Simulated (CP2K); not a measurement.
The calculation's input:

```
&GLOBAL
  PROJECT feo_scf
  RUN_TYPE ENERGY_FORCE
  PRINT_LEVEL LOW
&END GLOBAL
&FORCE_EVAL
  METHOD QS
  STRESS_TENSOR ANALYTICAL
  &DFT
    BASIS_SET_FILE_NAME BASIS_MOLOPT_UZH
    POTENTIAL_FILE_NAME POTENTIAL_UZH
    UKS T
    MULTIPLICITY 5
    &MGRID
      CUTOFF 600
      REL_CUTOFF 60
      NGRIDS 5
    &END MGRID
    &QS
      METHOD GPW
      EPS_DEFAULT 1.0E-10
    &END QS
    &KPOINTS
      SCHEME MONKHORST-PACK 11 11 11
      GAMMA_CENTERED T
      SYMMETRY T
      SYMMETRY_BACKEND SPGLIB
    &END KPOINTS
    &SCF
      SCF_GUESS ATOMIC
      EPS_SCF 1.0E-6
      MAX_SCF 150
      ADDED_MOS 13 17
      CHOLESKY OFF
      EPS_EIGVAL 1.0E-7
      &DIAGONALIZATION ON
        ALGORITHM STANDARD
      &END DIAGONALIZATION
      &MIXING ON
        METHOD PULAY_MIXING
        ALPHA 0.4
        BETA 1.5
        NBUFFER 6
      &END MIXING
      &SMEAR ON
        METHOD FERMI_DIRAC
        ELECTRONIC_TEMPERATURE 580.23
      &END SMEAR
    &END SCF
    &XC
      &XC_FUNCTIONAL
        &PBE
          PARAMETRIZATION PBESOL
        &END PBE
      &END XC_FUNCTIONAL
    &END XC
    &PRINT
      &KPOINTS ON
      &END KPOINTS
      &MULLIKEN ON
      &END MULLIKEN
      &MO ON
        ENERGIES T
        OCCUPATION_NUMBERS T
        &EACH
          QS_SCF 0
        &END EACH
        ADD_LAST NUMERIC
      &END MO
      &LOWDIN ON
      &END LOWDIN
      &HIRSHFELD ON
        SHAPE_FUNCTION DENSITY
      &END HIRSHFELD
      &E_DENSITY_CUBE ON
        STRIDE 2
      &END E_DENSITY_CUBE
      &V_HARTREE_CUBE ON
        STRIDE 2
      &END V_HARTREE_CUBE
      &ELF_CUBE ON
        STRIDE 2
      &END ELF_CUBE
    &END PRINT
  &END DFT
  &SUBSYS
    &CELL
      A 3.0481959123 0.0000000000 0.0000000000
      B 1.5240979562 2.6398150958 0.0000000000
      C 1.5240979562 0.8799383653 2.4888415404
      PERIODIC XYZ
    &END CELL
    &COORD
      SCALED
      Fe  0.0105020000 -0.0002270000 0.0210580000
      O   0.5140650000 0.5129880000 0.4906050000
    &END COORD
    &KIND Fe
      BASIS_SET TZVP-MOLOPT-PBE-GTH-q16
      POTENTIAL GTH-PBE-q16
      MAGNETIZATION 3.0
    &END KIND
    &KIND O
      BASIS_SET TZVP-MOLOPT-PBE-GTH-q6
      POTENTIAL GTH-PBE-q6
    &END KIND
    &PRINT
      &ATOMIC_COORDINATES ON
      &END ATOMIC_COORDINATES
      &CELL ON
      &END CELL
    &END PRINT
  &END SUBSYS
  &PRINT
    &FORCES ON
    &END FORCES
    &STRESS_TENSOR ON
    &END STRESS_TENSOR
  &END PRINT
&END FORCE_EVAL
```

Launched as:

```sh
OMP_NUM_THREADS=1 cp2k.psmp -i feo_scf.inp -o feo_scf.out
```

Below, planes, directions and counts refer to the conventional cell (a = 5.28 Å, b = 3.05 Å, c = 3.05 Å, α = 90.00°, β = 125.26°, γ = 90.00°).

Space group Cm (the symbol depends on the tolerance); changed on purpose from its base cell (atoms moved at random by about 0.05 A); computed pressure about −7 GPa in this cell; spin-polarised.

The calculation used Kohn-Sham DFT of a periodic cell, PBEsol, GTH-PBE with UZH-TZVP basis in CP2K.

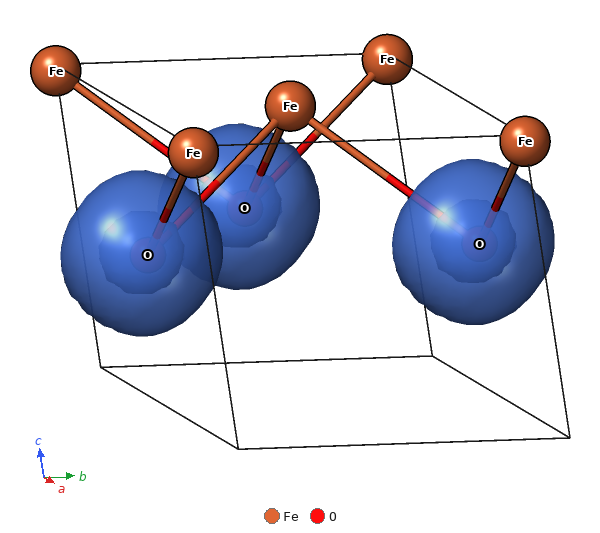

FeO. Isosurface of the electron localisation function of the up spins at 0.55 (blue), seen slightly off an axis. Core shells and regions of very low density are left out. Sticks mark near contacts.

**What do the ELF domains correspond to?**

At this value the surface marks out two regions wrapped around O (the valence shell of each), counted in one cell of 4 atoms. Regions shared between cells count once. Profiles from the grid: Fe–O (2.10 Å): the ELF peaks at about 0.70 in the valence shell of O, 0.6 Å from its nucleus, and is about 0.05 at the midpoint. Fe–O (2.19 Å): the ELF peaks at about 0.70 in the valence shell of O, 0.6 Å from its nucleus, and drops to about 0.05 between the two atoms.

Timing: the PBEsol single point behind this (2 atoms in its input) took 5.8 min on one thread of Arm Neoverse V2. The host was shared, so the time is rough.
